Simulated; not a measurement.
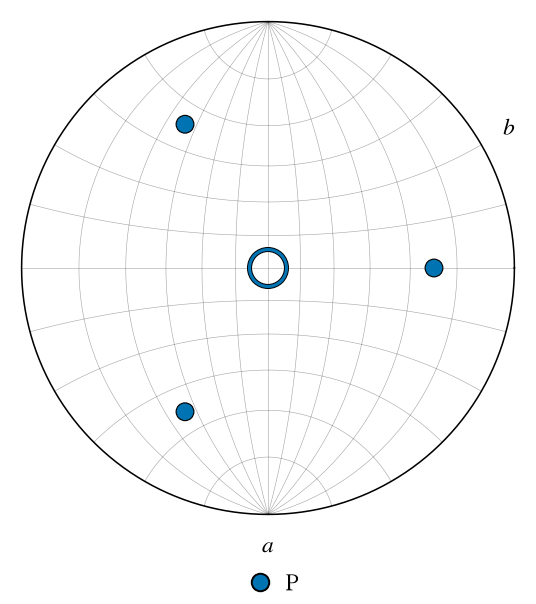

Directions from one indium atom at (1/3, 2/3, 0.166) to its bonded neighbours, in stereographic projection down c (filled: above the plane of the page or in it, open: below). Crystal: InGaP2, the end point of a relaxation with the program, DFT, PBE, plane waves, PAW. Symmetry computed with spglib at a tolerance of 0.002 Å; standard conventional cell.

Neighbours are counted up to 3.04 Å for P; other elements are left out.

```
In Ga P
1.0
     4.05466    0.00000    0.00000
    -2.02733    3.51144    0.00000
     0.00000    0.00000   19.92119
In Ga P
3 3 6
Direct
  0.33333 0.66667 0.16618
  0.00000 0.00000 0.49951
  0.66667 0.33333 0.83284
  0.66667 0.33333 0.33314
  0.33333 0.66667 0.66648
  0.00000 0.00000 0.99981
  0.66667 0.33333 0.21381
  0.33333 0.66667 0.03687
  0.33333 0.66667 0.54714
  0.00000 0.00000 0.37020
  0.00000 0.00000 0.88048
  0.66667 0.33333 0.70354
```

### How many neighbours are there, and at what angles?

4: 3 P at 2.53 Å, 1 P at 2.58 Å. Angles between bonds: 107° (3×), 112° (3×).

### What is the site's symmetry in the crystal?

Point group 3m (C3v), order 6: one threefold axis, three mirror planes. In No. 160, R3m, hexagonal axes this is Wyckoff position 3a.

Run time: the PBE relaxation behind this (4 atoms in its input) took 23 s of wall time on 2 threads of Arm Neoverse N1, with a peak memory of 0.37 GiB. The command was `dft run input.yaml --threads 2 --pin off --max-ram 2211MiB --backend cpu --events-out ev --progress --plain --runs-dir out`. The host was shared with other jobs. The program was a development build.
